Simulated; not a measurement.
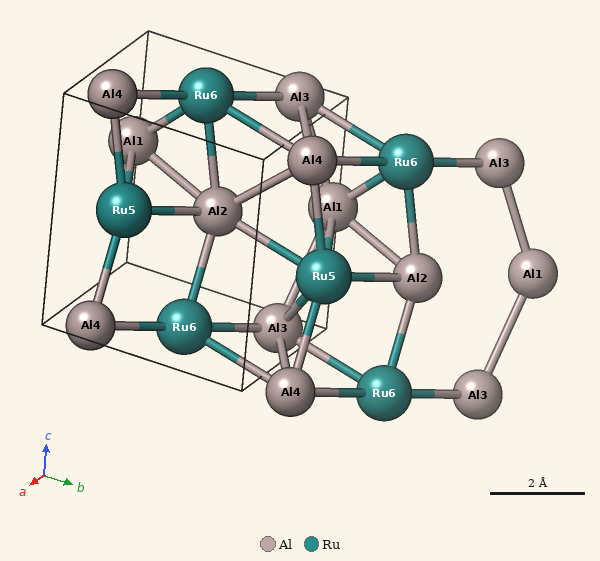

Fig. 1: The structure as given in the input (ball-and-stick view of the cell of the calculation, set on other vectors, repeated 1 × 2 × 1, seen slightly off an axis; atoms are numbered from 1 in the order of the input). An atom can appear more than once, as a periodic image.

# What a change does: single-point calculation on Al$_{2}$Ru

System: Al$_{2}$Ru (P1, 6 atoms in the cell).
Method of run 1: DFT PBEsol, scalar-relativistic, plane waves, PAW, no spin polarisation.

The structure derives from a Materials Project entry. Text and figures count atoms from 1; the logs count them from 0 in places.

## Input, run 1
```yaml
crystal:
  lattice:
    - [0.0, 3.9876480406, 4.3850793487]
    - [2.3505690924, 0.0, 4.3850793487]
    - [2.3505690924, 3.9876480406, 0.0]
  atoms:
    - { symbol: Al, position: [0.1316799876, 0.4367338257, -0.0269809217] }
    - { symbol: Al, position: [0.4210518264, 0.0789481736, 0.4210518264] }
    - { symbol: Al, position: [0.1710518264, 0.8289481736, 0.1710518264] }
    - { symbol: Al, position: [0.8289481736, 0.1710518264, 0.8289481736] }
    - { symbol: Ru, position: [0.75, 0.75, 0.75] }
    - { symbol: Ru, position: [0.5, 0.5, 0.5] }
basis:
  ecutwfc: 420
kpoints:
  mp_grid: { grid: [10, 10, 10] }
hamiltonian:
  xc: pbesol
scf:
  occupations: { method: gaussian, width: 0.03 }
output:
  forces: true
  stress: true
  eigenvalues: true
```

Launched with:
```bash
dft run input.yaml --threads 2 --pin off --max-ram 5120MiB --backend cpu --events-out ev --progress --plain --runs-dir out
```

Hardware: 2 threads of Intel Xeon (Granite Rapids), 32 GiB of memory available, shared host.

## Output, shortened to warnings, some set-up lines, iterations and results (run 1)
```
Basis set: ecut = 420 eV, 1621 PW (Γ), exchange–correlation on 80×72×64 points (8 copies of the dense FFT grid, shifted against one another)
Symmetry: 1 space group operations
k-points: 504 of 1000 (time reversal used)
Initial density: superposition of atomic densities (neutral atoms: chi_scale 0, normalization atom), corrected by the library's trained network
[...]
SCF iter   1: F=—  HF=-13734.256347 eV  |F-HF|=—  |Δ(HF+E_count)|=         —  Δρ=7.10e-3  dr2=4.35e-2  ethr=1.77e-3  ⟨swp⟩=7.2  Hψ=68314  notcnv=0
SCF iter   2: F=—  HF=-13734.247895 eV  |F-HF|=—  |Δ(HF+E_count)|=   8.45e-3  Δρ=2.20e-3  dr2=1.92e-3  ethr=9.88e-5  ⟨swp⟩=3.0  Hψ=27521  notcnv=0  defer=702
SCF iter   3: F=—  HF=-13734.247640 eV  |F-HF|=—  |Δ(HF+E_count)|=   2.55e-4  Δρ=7.01e-4  dr2=1.51e-4  ethr=4.36e-6  ⟨swp⟩=2.2  Hψ=23595  notcnv=0  defer=198
SCF iter   4: F=—  HF=-13734.247637 eV  |F-HF|=—  |Δ(HF+E_count)|=   2.90e-6  Δρ=1.67e-4  dr2=2.35e-5  ethr=3.44e-7  ⟨swp⟩=6.5  Hψ=45865  notcnv=0  defer=700
SCF iter   5: F=—  HF=-13734.247613 eV  |F-HF|=—  |Δ(HF+E_count)|=   2.41e-5  Δρ=2.85e-5  dr2=5.13e-7  ethr=5.33e-8  ⟨swp⟩=2.0  Hψ=24429  notcnv=0  defer=700
SCF iter   6: F=-13734.247612 eV  HF=-13734.247612 eV  |F-HF|=3.66e-8  |Δ(HF+E_count)|=   5.68e-8  Δρ=1.15e-5  dr2=8.07e-8  ethr=2.27e-10  ⟨swp⟩=8.2  Hψ=69691  notcnv=0
SCF 1 converged in 6 iterations: F = -13734.247612 eV  dr2 = 8.07e-8
SCF converged after 6 iterations
Free energy (F): -13734.247612 eV
Harris-Foulkes:  -13734.247612 eV  (|F-HF|=3.66e-8)
Internal energy: -13734.247508 eV  (E = F + TS)
E sigma→0 (E₀):  -13734.247560 eV
Entropy (-TS):   -0.000105 eV (-0.017 meV/atom)
Fermi energy:    14.166174 eV
--- Per-component energies (eV) ---
  E_band       = -290.145430
  E_kinetic    = 1137.713674
  E_local      = -4238.262294  (includes V_loc(G=0)·N_el)
  E_nonlocal   = 734.794999
  E_hartree    = 1570.546847
  E_xc         = -543.113129
  E_vxc        = -602.412678  (∫ρ·V_xc dr)
  E_paw        = -8620.978385  (= ΣΔE_a)
  E_vpaw       = -463.071122  (= ΣTr[D̂ρ^β])
  E_aug_tail   = -0.000402  (compensation charges beyond the density's cutoff)
  E_ewald      = -3775.531966
  E_core_change = 0.583148  (= ΣΔE_core)
  E_smearing   = -0.000105  (= −TS)
  E_closure    = 0.000000  (closes the sum)
  Σ components = -13734.247612   (vs F -13734.247612, Δ=0.00e0)
--- Forces (eV/Å), atoms counted from 1 ---
  atom   1  Al     3.06845976     2.31142814    -4.26590449
  atom   2  Al    -1.45846818    -0.87538840    -0.29850717
  atom   3  Al     0.43157641    -0.05335989     0.85445431
  atom   4  Al     0.02156151    -0.07226519     0.20240856
  atom   5  Ru    -0.31539176    -0.59370196     0.32542607
  atom   6  Ru    -1.74773662    -0.71671512     3.18203380
  max |Σ_I F_I| component: 8.89e-5 eV/Å
--- Stress (GPa, compression-positive) ---
        7.441608       4.340752      -4.902362
        4.340754       2.745252      -0.573365
       -4.902360      -0.573362       8.051710
  P = ⅓ Tr σ = 6.0795 GPa (60.795 kbar)
```

Run 2 used a changed input.

## The two runs side by side

```tsv
quantity	run 1	run 2
outcome	converged	converged
free energy per atom (eV)	−2289.0413	−2289.0730
gap on the mesh (eV)	0.00	0.00
pressure (GPa)	6.08	4.31
largest force (eV/Å)	5.741	4.119
SCF iterations	6	6
irreducible k-points	504	504
plane waves at Γ	1621	1621
wall time (shared host)	27 s	25 s
```

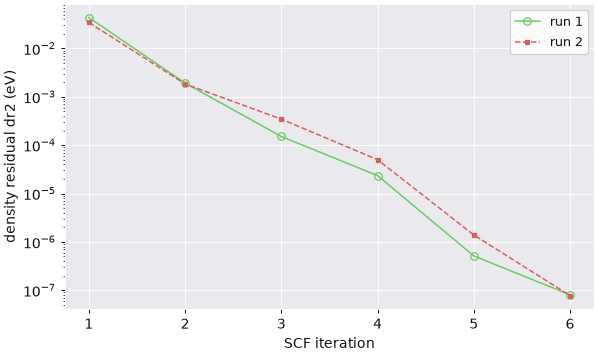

Fig. 2: Convergence of the two runs: density residual dr2 against the SCF iteration. Run 1 takes 6 iterations in all, and run 2 takes 6.

Which change of the input explains these differences?

The change (lines with − go, lines with + come):
```diff
-    - { symbol: Al, position: [0.1316799876, 0.4367338257, -0.0269809217] }
+    - { symbol: Al, position: [0.0632661743, 0.3683200124, 0.0414328917] }
```

With the same functional and potentials, run 2 lies 31.7 meV per atom lower. The pressure goes from 6.08 to 4.31 GPa. The largest force goes from 5.741 to 4.119 eV/Å. The number of SCF iterations is the same.

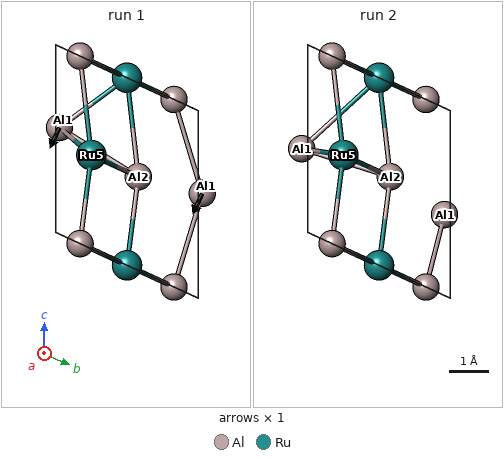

Fig. 3: The two input geometries at one scale (ball-and-stick view of the cell of the calculation, set on other vectors, along the a axis). The black arrows on the first give the shifts of the atoms relative to the cell, at true length. An Al atom moves most: 0.60 Å. Ru stays in place. The cell doesn't change. Among the contacts that change: Al–Ru 2.164 → 2.705 Å, Al–Al 2.835 → 2.325 Å, Al–Ru 2.883 → 2.383 Å, Al–Al 2.530 → 3.006 Å.

## Output, shortened to warnings, some set-up lines, iterations and results (run 2)
```
Basis set: ecut = 420 eV, 1621 PW (Γ), exchange–correlation on 80×72×64 points (8 copies of the dense FFT grid, shifted against one another)
Symmetry: 1 space group operations
k-points: 504 of 1000 (time reversal used)
Initial density: superposition of atomic densities (neutral atoms: chi_scale 0, normalization atom), corrected by the library's trained network
[...]
SCF iter   1: F=—  HF=-13734.445308 eV  |F-HF|=—  |Δ(HF+E_count)|=         —  Δρ=6.70e-3  dr2=3.44e-2  ethr=1.77e-3  ⟨swp⟩=7.3  Hψ=68524  notcnv=0  defer=1
SCF iter   2: F=—  HF=-13734.438291 eV  |F-HF|=—  |Δ(HF+E_count)|=   7.02e-3  Δρ=2.28e-3  dr2=1.84e-3  ethr=7.81e-5  ⟨swp⟩=3.0  Hψ=28812  notcnv=0  defer=723
SCF iter   3: F=—  HF=-13734.438077 eV  |F-HF|=—  |Δ(HF+E_count)|=   2.14e-4  Δρ=8.17e-4  dr2=3.45e-4  ethr=4.19e-6  ⟨swp⟩=2.0  Hψ=19931  notcnv=0  defer=723
SCF iter   4: F=—  HF=-13734.438025 eV  |F-HF|=—  |Δ(HF+E_count)|=   5.23e-5  Δρ=3.26e-4  dr2=5.01e-5  ethr=7.83e-7  ⟨swp⟩=2.0  Hψ=21549  notcnv=0  defer=723
SCF iter   5: F=—  HF=-13734.438000 eV  |F-HF|=—  |Δ(HF+E_count)|=   2.43e-5  Δρ=6.23e-5  dr2=1.39e-6  ethr=1.14e-7  ⟨swp⟩=2.0  Hψ=22008  notcnv=0  defer=723
SCF iter   6: F=-13734.438000 eV  HF=-13734.438000 eV  |F-HF|=2.05e-9  |Δ(HF+E_count)|=   5.05e-8  Δρ=1.53e-5  dr2=7.78e-8  ethr=2.27e-10  ⟨swp⟩=7.1  Hψ=65698  notcnv=0
SCF 1 converged in 6 iterations: F = -13734.438000 eV  dr2 = 7.78e-8
SCF converged after 6 iterations
Free energy (F): -13734.438000 eV
Harris-Foulkes:  -13734.438000 eV  (|F-HF|=2.05e-9)
Internal energy: -13734.437862 eV  (E = F + TS)
E sigma→0 (E₀):  -13734.437931 eV
Entropy (-TS):   -0.000139 eV (-0.023 meV/atom)
Fermi energy:    14.206724 eV
--- Per-component energies (eV) ---
  E_band       = -289.950834
  E_kinetic    = 1136.096243
  E_local      = -4219.281221  (includes V_loc(G=0)·N_el)
  E_nonlocal   = 734.242413
  E_hartree    = 1561.780991
  E_xc         = -542.756469
  E_vxc        = -601.943014  (∫ρ·V_xc dr)
  E_paw        = -8620.685711  (= ΣΔE_a)
  E_vpaw       = -462.631157  (= ΣTr[D̂ρ^β])
  E_aug_tail   = -0.000401  (compensation charges beyond the density's cutoff)
  E_ewald      = -3784.416854
  E_core_change = 0.583148  (= ΣΔE_core)
  E_smearing   = -0.000139  (= −TS)
  E_closure    = 0.000000  (closes the sum)
  Σ components = -13734.438000   (vs F -13734.438000, Δ=0.00e0)
--- Forces (eV/Å), atoms counted from 1 ---
  atom   1  Al     2.14867625     1.33545281     3.24996142
  atom   2  Al    -1.57516548    -0.86617754     0.39911808
  atom   3  Al    -1.04945808     0.54356812    -2.23610177
  atom   4  Al    -0.12097289    -0.22996073    -0.30413642
  atom   5  Ru     0.35278158    -0.55054437    -0.11761673
  atom   6  Ru     0.24402042    -0.23228418    -0.99122152
  max |Σ_I F_I| component: 1.18e-4 eV/Å
--- Stress (GPa, compression-positive) ---
        5.543158       1.463387      -1.414017
        1.463383       3.146461      -4.223310
       -1.414013      -4.223315       4.237389
  P = ⅓ Tr σ = 4.3090 GPa (43.090 kbar)
```
